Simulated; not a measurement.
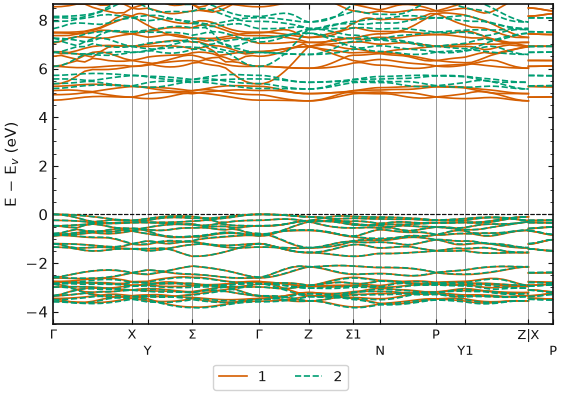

Band structures of BaWO4, space group I4_1/a, 12 atoms in the primitive cell (a = 5.667 Å, c = 12.739 Å (tetragonal axes)), by two methods on the same cell. Each is counted from its own valence-band top.

> Which curve is which? The methods: PBEsol, r2SCAN.

1 is PBEsol; 2 is r2SCAN. PBEsol gives a gap of 4.67 eV along the path and r2SCAN gives a gap of 5.16 eV along the path.

Settings. PBEsol: built-in PAW, no spin polarisation, no spin-orbit coupling, 7×7×7 k mesh, 420 eV cutoff, Fermi-Dirac smearing of 0.05 eV. r2SCAN: built-in PAW, no spin polarisation, no spin-orbit coupling, 7×7×7 k mesh, 500 eV cutoff, Fermi-Dirac smearing of 0.05 eV.

In reduced coordinates of the cell that was run, X is (0.5, −0.5, 0), Y is (0.5, −0.5, 0.099), Σ is (0.299, −0.299, 0.299), Z is (0.5, 0.5, −0.5), Σ1 is (0.701, 0.299, −0.299), N is (0.5, 0, 0), P is (0.75, −0.25, −0.25) and Y1 is (0.901, 0.099, −0.5). Bands are joined in order of energy. Spin-orbit coupling is left out, which matters for W. The PAW data sets were made with another functional. LDA, GGA and most meta-GGA functionals understate gaps. The cell is a database's computed one.

Wall-clock times with 12 atoms in the input: PBEsol band structure, 45 s on 4 threads of Arm Neoverse V1; r2SCAN band structure, 62 s on 4 threads of Intel Xeon Platinum 8259CL (Skylake/Cascade Lake). This isn't a like-for-like benchmark. The hosts were shared, so the times are rough. The program was a development build.
